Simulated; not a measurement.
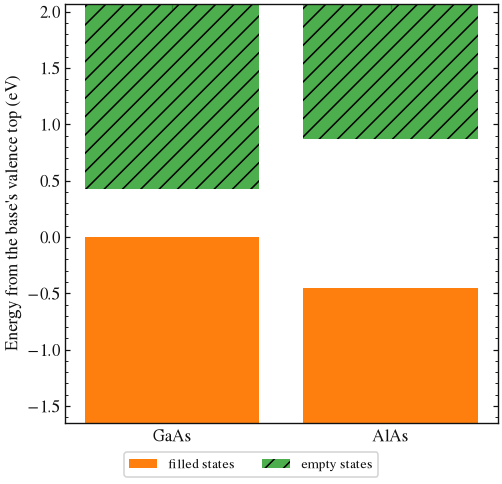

Band line-up at the interface of GaAs(111) with a film of AlAs(111) strained to its plane (in-plane strains −0.3 and −0.3 %); bulk band edges are aligned through the mean electrostatic potential of the relaxed stack. Computed with an electronic-structure code: DFT PBEsol, scalar-relativistic, plane waves, PAW.

Question: What are the offsets and the type of line-up?

Answer: Going from GaAs to AlAs, the valence top moves by −0.45 eV and the conduction bottom by 0.45 eV. The line-up is type I (straddling): both edges of GaAs lie inside the gap of AlAs, so electrons and holes both collect in GaAs.

Question: What are the two gaps?

Answer: The gap of GaAs is 0.42 eV and that of the strained AlAs 1.32 eV.

Semilocal gaps are too small, which bears most on the conduction side.
